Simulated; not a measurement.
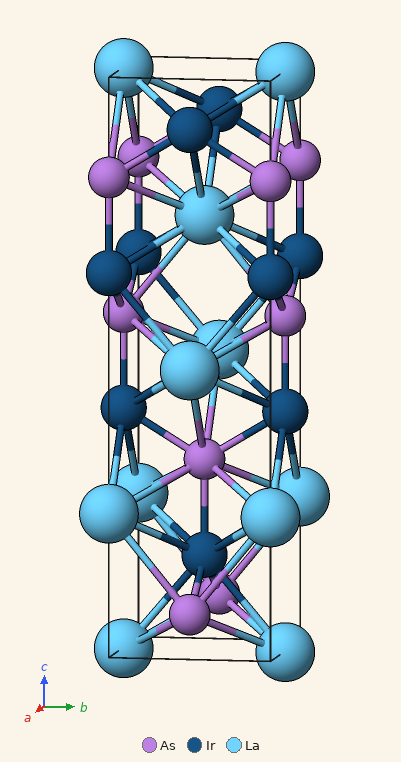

The crystal in a ball-and-stick representation, seen slightly off an axis. The parallelepiped is the conventional unit cell.

> Work out the formula from the picture.

LaAsIr. The cell holds 4 La, 4 As, 4 Ir, counting shared atoms by their share.

> To which lattice type does it belong?

Body-centred tetragonal.

> Identify the space group.

I4_1md (No. 109), with As on 4a, Ir on 4a and La on 4a.

> How many neighbours does As have, and of what kind?

Each As has six La and three Ir.

> What are the neighbours of La?

Each La has six As and six Ir.

> In how many dimensions do the bonds extend?

The bonds build a three-dimensional framework.

The initial geometry was a structure listed in the Materials Project. Cell shown after relaxation with DFT PBEsol, scalar-relativistic, plane waves, PAW.

Timing: the PBEsol cell relaxation behind this (6 atoms in its input) needed 86 s of wall time on 8 threads of Arm Neoverse V1, with a peak memory of 1 GiB. The host was shared, so the time is rough. The program was a development build.
